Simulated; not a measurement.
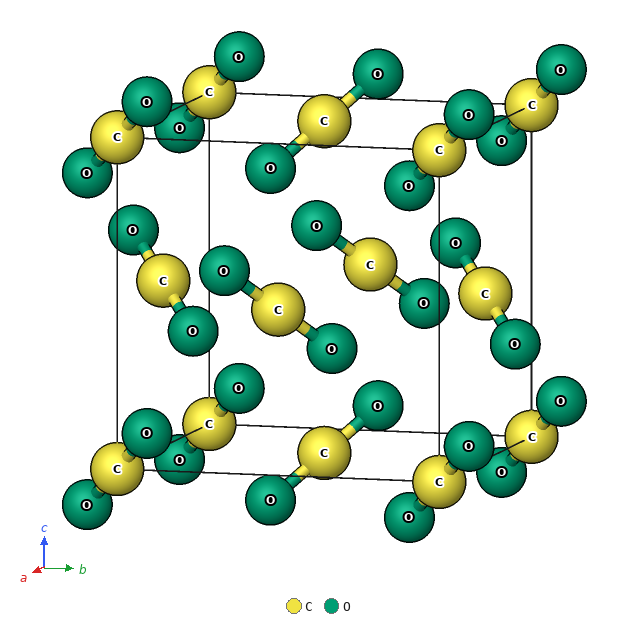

Ball-and-stick drawing of the structure, looking slightly off an axis. The frame is the simulation cell; atoms at its boundary are shown with their periodic copies. Finite groups of bonded atoms are drawn whole.

Method used: unnamed code, DFT, PAW plane waves, r2SCAN. It ran with a plane-wave cutoff of 500 eV, 5×5×5 k-points, cold smearing of 0.15 eV, no spin polarisation.

Question: What does a Bader analysis give?

Answer: C +2.41 e; O -1.21 e.

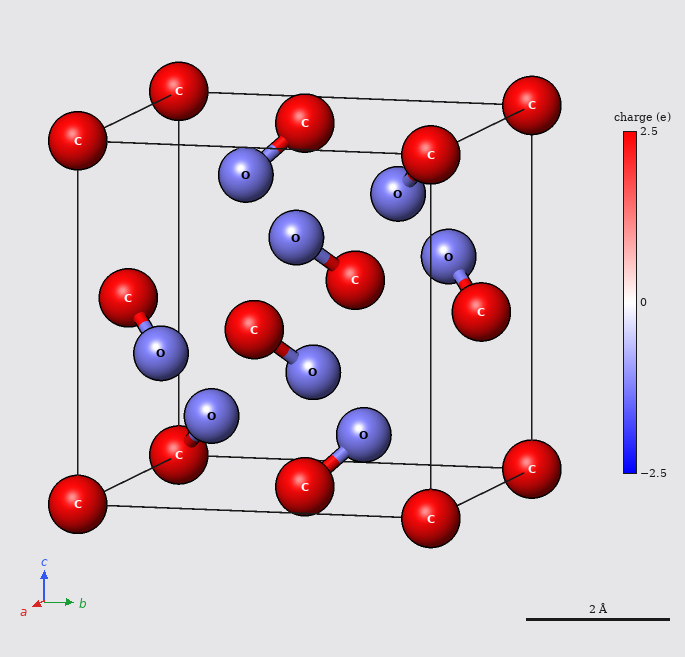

The atoms coloured by those charges.

Origin of the cell: a structure as deposited in the Crystallography Open Database, scaled to 98.3 % of the listed volume. A relaxation with DFT, PAW plane waves, r2SCAN gave the geometry drawn.

At this level of theory the cell isn't at rest (compressed, at 5 GPa), so its distances can differ from those at equilibrium, the more so the softer the solid.

Time and hardware: the run behind this (12 atoms in its input) took 56 s of wall time on 2 threads of Intel Xeon 6975P-C (Granite Rapids). The host was shared, and the program was a development build.
